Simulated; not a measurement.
## Single-point calculation of W

System: W (Im-3m, 1 atom in the cell).
Method: DFT PBE+D3(BJ), scalar-relativistic, plane waves, PAW, no spin polarisation.

The structure derives from an entry of the Crystallography Open Database.

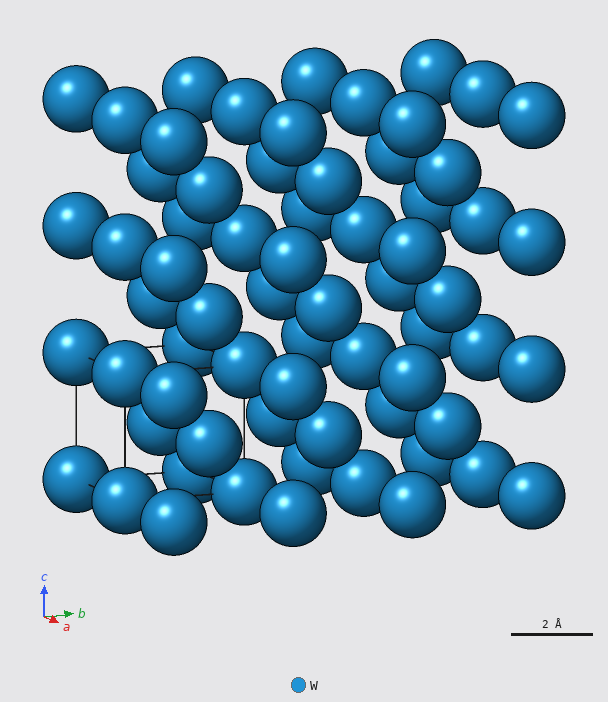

Figure 1. The input geometry (spheres-only view of the cell 2 times as large as that of the calculation, set on its symmetry axes, repeated 2 × 3 × 3, seen slightly off an axis). An atom can appear more than once, as a periodic image.

**Results in brief**

| quantity | value |
| --- | --- |
| outcome | converged |
| space group (tolerance 0.01 Å) | Im-3m (229) |
| electrons treated | 14 |
| free energy | −10385.4988 eV |
| Fermi energy | 21.711 eV |
| gap on the k-point mesh | none (metallic) |
| pressure | −9.65 GPa |
| largest force (length of the vector) | under 0.001 eV/Å |
| hardware | 4 threads of Arm Neoverse V1, 24 GiB of memory available, shared host |
| peak memory | 0.26 GiB |

**Remarks**

Spin–orbit coupling is left out, which matters for W. The cell is under a tension of 9.6 GPa at this level, so it is not at its volume of zero pressure.

**The input**
```yaml
crystal:
  lattice:
    - [-1.5973, 1.5973, 1.5973]
    - [1.5973, -1.5973, 1.5973]
    - [1.5973, 1.5973, -1.5973]
  atoms:
    - { symbol: W, position: [0.0, 0.0, 0.0] }
basis:
  ecutwfc: 420
kpoints:
  mp_grid: { grid: [8, 8, 8] }
hamiltonian:
  xc: pbe
  dispersion: d3bj
scf:
  occupations: { method: gaussian, width: 0.1 }
output:
  forces: true
  stress: true
  eigenvalues: true
```

Command:
```bash
dft run input.yaml --threads 4 --pin off --max-ram 10240MiB --backend cpu --events-out ev --progress --plain --runs-dir out
```

**The program's output**
```
Engine: dft, aarch64-unknown-linux-gnu
Pseudopotentials: kind: paw
Pseudopotential: W, paw, valence charge 14, recommended cutoff 420 eV (normal), W.paw
Functional definition: PBE
  parameter kappa = 0.804
  parameter beta = 0.06672455060314922
  exchange = pbe_x(kappa = kappa, mu = beta*pi^2/3)
  correlation = pbe_c(beta = beta)
Crystal: 1 atoms, lattice volume = 16.301 Å³
Basis set: ecut = 420 eV, 321 PW (Γ), exchange–correlation on 40×40×40 points (8 copies of the dense FFT grid, shifted against one another)
Bands: 11, of which v1, the nominal top of the filled ones, is band 7 counted from 1 (6 counted from 0)
Symmetry: 48 space group operations
Space group: Im-3m (ITA 229), of the structure as read, at distance tolerance 2.5e-5 Å
k-points: 29 of 512
Non-local potential: W, projectors of the file, l = 0: 3, l = 1: 2, l = 2: 2, l = 3: 1
PAW form: soft (Blöchl's): semilocal exchange-correlation on the pseudo side does not see the compensation charge
PAW one-centre angular grid: W, 590 points (default); XC on 64 Gauss nodes
Initial density: superposition of atomic densities (neutral atoms: chi_scale 0, normalization atom), corrected by the library's trained network
Initial wavefunctions: pseudopotential atomic-orbital guess
Functional: x = pbe(κ = 0.804, μ = 0.2195149727645171), c = pbe(β = 0.06672455060314922)
SCF iter   1: F=—  HF=-10385.499068 eV  |F-HF|=—  |Δ(HF+E_count)|=         —  Δρ=2.40e-3  dr2=2.63e-4  ethr=1.77e-3  ⟨swp⟩=5.0  Hψ=1689  notcnv=0
preconditioner: auto → none  [insulator: Δε(μ)=0.572 eV  Ē_g=8.801 eV  σ=0.100 eV  W_gap=1.00  n_scr=0 (ndim 8)  ℏωp=22.5 eV  f_vac=0.000  D(μ)=0.00/eV (n_scr^D=0)  ε∞_Penn≈7.6]
SCF iter   2: F=—  HF=-10385.498809 eV  |F-HF|=—  |Δ(HF+E_count)|=   2.59e-4  Δρ=1.19e-3  dr2=5.31e-5  ethr=1.88e-6  ⟨swp⟩=2.5  Hψ=698  notcnv=0
SCF iter   3: F=—  HF=-10385.498833 eV  |F-HF|=—  |Δ(HF+E_count)|=   2.33e-5  Δρ=1.28e-4  dr2=1.74e-6  ethr=3.80e-7  ⟨swp⟩=3.0  Hψ=489  notcnv=0
SCF iter   4: F=—  HF=-10385.498832 eV  |F-HF|=—  |Δ(HF+E_count)|=   7.44e-8  Δρ=9.10e-5  dr2=1.09e-6  ethr=1.24e-8  ⟨swp⟩=2.0  Hψ=518  notcnv=0
SCF iter   5: F=—  HF=-10385.498832 eV  |F-HF|=—  |Δ(HF+E_count)|=   4.37e-7  Δρ=3.60e-5  dr2=1.70e-7  ethr=7.80e-9  ⟨swp⟩=2.7  Hψ=491  notcnv=0
SCF iter   6: F=-10385.498832 eV  HF=-10385.498832 eV  |F-HF|=5.43e-9  |Δ(HF+E_count)|=   7.70e-8  Δρ=6.99e-6  dr2=6.47e-9  ethr=7.14e-10  ⟨swp⟩=4.9  Hψ=1194  notcnv=0
SCF 1 converged in 6 iterations: F = -10385.498832 eV  dr2 = 6.47e-9
  greatest PAW one-centre occupation: 1.000 electrons in one spin orbital (limit 2), on the W atom at site 0 (counted from 0), in its partial waves of l = 0
SCF converged after 6 iterations
Free energy (F): -10385.498832 eV
Harris-Foulkes:  -10385.498832 eV  (|F-HF|=5.43e-9)
Internal energy: -10385.498830 eV  (E = F + TS)
E sigma→0 (E₀):  -10385.498831 eV
Entropy (-TS):   -0.000002 eV (-0.002 meV/atom)
Fermi energy:    21.711247 eV
--- Per-component energies (eV) ---
  E_band       = -90.951755
  E_kinetic    = 449.021726
  E_local      = -617.990720  (includes V_loc(G=0)·N_el)
  E_nonlocal   = 0.202784
  E_hartree    = 220.528128
  E_xc         = -266.665817
  E_vxc        = -238.422955  (∫ρ·V_xc dr)
  E_paw        = -8562.343942  (= ΣΔE_a)
  E_vpaw       = -124.816472  (= ΣTr[D̂ρ^β])
  E_aug_tail   = -0.000067  (compensation charges beyond the density's cutoff)
  E_ewald      = -1607.575222
  E_disp       = -0.675699  (pairwise vdW)
  E_smearing   = -0.000002  (= −TS)
  E_closure    = -0.000000  (closes the sum)
  Σ components = -10385.498832   (vs F -10385.498832, Δ=0.00e0)
--- Forces (eV/Å), atoms counted from 1 ---
  atom   1  W      0.00000000     0.00000000    -0.00000000
  max |Σ_I F_I| component: 6.16e-33 eV/Å
--- Stress (GPa, compression-positive) ---
       -9.649576      -0.000000      -0.000000
       -0.000000      -9.649576       0.000000
        0.000000      -0.000000      -9.649576
  P = ⅓ Tr σ = -9.6496 GPa (-96.496 kbar)
--- Band table (eV; the first three rows and the last of 29) ---
  k-point 0: bands = ["-52.2229", "-15.8630", "-15.8630", "-15.8630", "12.4415", "20.7272", "20.7272", "20.7272", "24.1030", "24.1030", "36.3609"]
  k-point 1: bands = ["-52.2056", "-16.0471", "-15.9211", "-15.8638", "13.1489", "20.3189", "20.5892", "21.4264", "23.5893", "24.1224", "36.8681"]
  k-point 2: bands = ["-52.1635", "-16.4740", "-16.0588", "-15.8658", "14.8046", "19.4672", "20.1214", "23.3976", "23.4990", "24.2928", "36.4960"]
  k-point 28: bands = ["-52.0146", "-16.6910", "-16.6910", "-16.6910", "16.2994", "16.2994", "26.8798", "26.8798", "26.8798", "29.9406", "29.9406"]
```

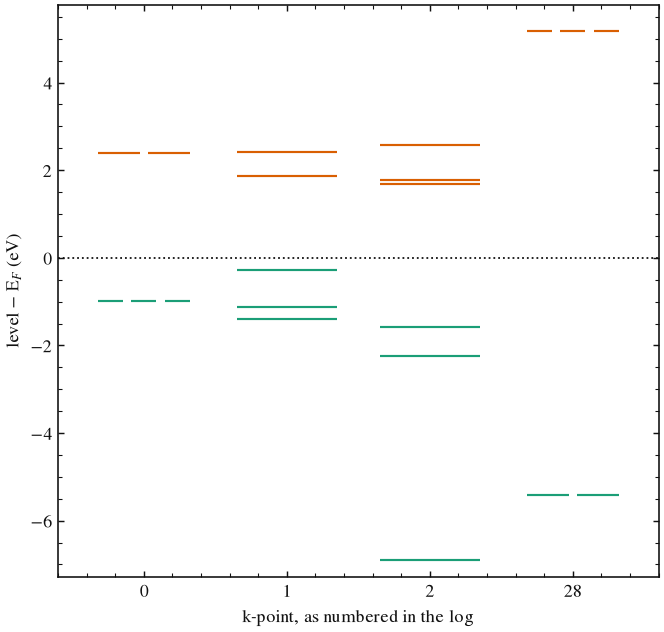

Figure 2. Kohn–Sham levels near the Fermi level (dotted) at the few k-points that the log prints; levels within 0.02 eV of each other stand side by side. The system is metallic on the full mesh.
